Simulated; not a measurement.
Cell and atoms:

```xyz
4
Lattice="3.4734 0.0000 0.0000 0.0000 3.4734 0.0000 0.0000 0.0000 6.1145" Properties=species:S:1:pos:R:3 pbc="T T T"
Pt    1.7367    0.0000    3.0572
Pt    0.0000    1.7367    0.0000
S     0.0000    0.0000    4.5859
S     0.0000    0.0000    1.5286
```

Question: What crystal do these data define?

Answer: Chemical formula PtS. The structure has P4_2/mmc (No. 131) symmetry and a primitive tetragonal lattice. Cell content: 2 Pt, 2 S, that is 2 formula units. The polyhedra are PtS4 squares; they share corners and edges. About every Pt there are four S in a distorted square planar arrangement at 2.31 Å. Each S has four Pt in a distorted tetrahedral arrangement at 2.31 Å. The bonds build a three-dimensional framework.

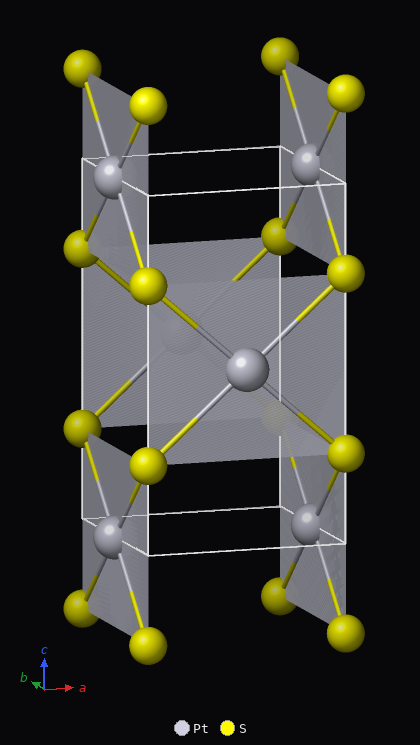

Crystal structure, polyhedral style, seen slightly off an axis. The wireframe shows the conventional unit cell. Some atoms of the next cells are drawn as well. Colours: platinum light grey, sulfur yellow.

The cell started as a structure listed in the Materials Project. It is drawn as it came out of a relaxation with DFT PBE+D3(BJ), scalar-relativistic, plane waves, PAW.

The PBE+D3(BJ) cell relaxation behind this (4 atoms in its input) took 29 s of wall time on one thread of Intel Xeon Platinum 8375C (Ice Lake), with a peak memory of 0.51 GiB. Launch command: `dft run input.yaml --threads 1 --pin off --max-ram 2048MiB --backend cpu --events-out ev --progress --plain --runs-dir out`. The host was shared with other jobs. The program was a development build.
